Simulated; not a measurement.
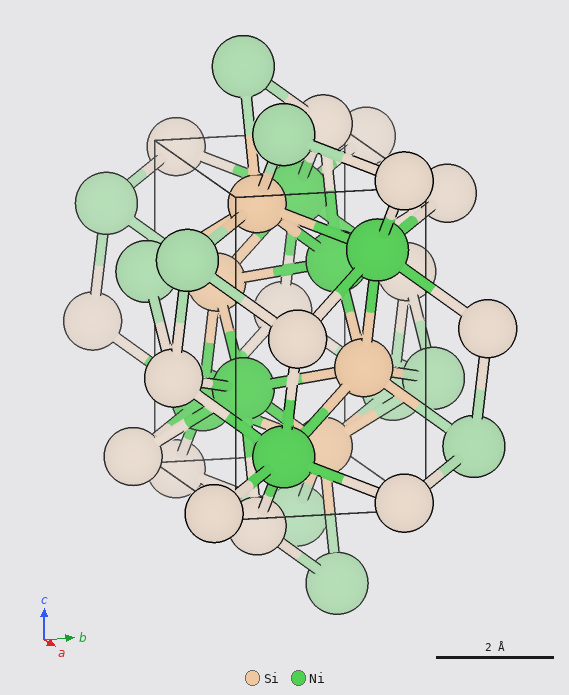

A ball-and-stick rendering, viewed slightly off an axis. One conventional unit cell is framed, with atoms on its boundary repeated. Atoms just outside the outline that bond to atoms inside are added, in fainter colours.

Characterise what is shown.

The solid is SiNi. Space group: Pnma (No. 62). Lattice: primitive orthorhombic. It has 8 atoms to the cell (4 Si, 4 Ni). Si is coordinated by six Ni at about 2.3 to 2.4 Å. About every Ni there are six Si at about 2.3 to 2.4 Å. Some metal-metal contacts may not be counted. The bonds build a three-dimensional framework.

Its origin is a measured structure from the Crystallography Open Database. A relaxation with DFT PBE, scalar-relativistic, plane waves, PAW gave the geometry drawn.

A run of the PBE cell relaxation behind this (8 atoms in its input) took 2.1 min on 2 threads of Arm Neoverse V2, with a peak memory of 0.7 GiB. The host was shared, so the time is rough. The program was a development build.
